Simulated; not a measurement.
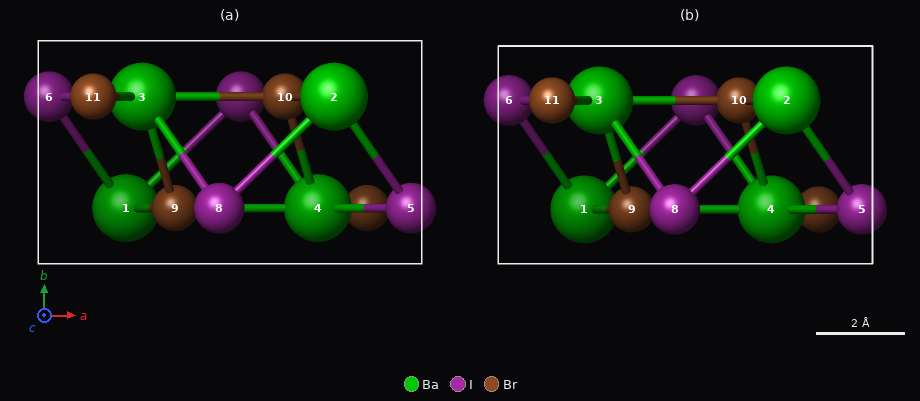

The structure of crystalline BaIBr (set up in Pnma) before (left) and after (right) a relaxation, at one scale.

Style: ball-and-stick. Shown: the cell of the calculation, along the c axis.

The run lets cell and atoms move.

All numbers below come from an electronic-structure code, Kohn-Sham DFT of a periodic cell, PBEsol, built-in PAW.

Input
```yaml
crystal:
  lattice:
    - [8.81446039, 0.0, 0.0]
    - [0.0, 5.12429103, 0.0]
    - [0.0, 0.0, 10.19167839]
  atoms:
    - { symbol: Ba, position: [0.22882454, 0.25, 0.12486297] }
    - { symbol: Ba, position: [0.77117546, 0.75, 0.87513703] }
    - { symbol: Ba, position: [0.27117546, 0.75, 0.62486297] }
    - { symbol: Ba, position: [0.72882454, 0.25, 0.37513703] }
    - { symbol: I, position: [0.97161056, 0.25, 0.66822345] }
    - { symbol: I, position: [0.02838944, 0.75, 0.33177655] }
    - { symbol: I, position: [0.52838944, 0.75, 0.16822345] }
    - { symbol: I, position: [0.47161056, 0.25, 0.83177655] }
    - { symbol: Br, position: [0.3564719, 0.25, 0.43331415] }
    - { symbol: Br, position: [0.6435281, 0.75, 0.56668585] }
    - { symbol: Br, position: [0.1435281, 0.75, 0.93331415] }
    - { symbol: Br, position: [0.8564719, 0.25, 0.06668585] }
hamiltonian:
  xc: pbesol
  pseudopotentials: { kind: paw }
kpoints:
  mp_grid: { grid: [3, 5, 3] }
scf:
  occupations: { method: fermi_dirac, width: 0.05 }
output:
  forces: true
  stress: true
  eigenvalues: true
relax:
  f_tol: 0.01
  max_steps: 40
  cell: { stress_tol: 0.05 }
```

Run as
```bash
dft run input.yaml --threads 4 --pin off --max-ram 11264MiB --backend cpu --events-out ev --progress --plain --runs-dir out
```

**Summarise the run.**

The largest moves relative to the cell, 0.009 Å, are those of Ba and I atoms. By element the largest moves are Ba 0.009 Å, I 0.008 Å, Br 0.005 Å. Cell: a 8.814 → 8.599 Å (−2.4 %), b 5.124 → 5.006 Å (−2.3 %), c 10.192 → 9.956 Å (−2.3 %). Volume −6.9 %. Near-neighbour distances that change, for instance: Ba–I 3.706 → 3.614 Å, Ba–I 3.759 → 3.668 Å, Ba–I 3.675 → 3.591 Å, Ba–Br 3.339 → 3.259 Å. The space group stays Pnma (No. 62). Over 3 accepted moves (4 points after the start) the energy falls by 15.6 meV per atom. The largest force component goes from 0.035 to 0.00085 eV/Å. The pressure goes from −1.77 to 0.00 GPa. At 1 point the geometry stayed and the basis and grid were re-selected for the new cell (energy shift of 0.2 meV per atom at most each time).

Timing: the PBEsol cell relaxation behind this (12 atoms in its input) needed 48 s of wall time on 4 threads of Arm Neoverse V2, with a peak memory of 1.3 GiB. The host was shared, so the time is rough. The program was a development build.
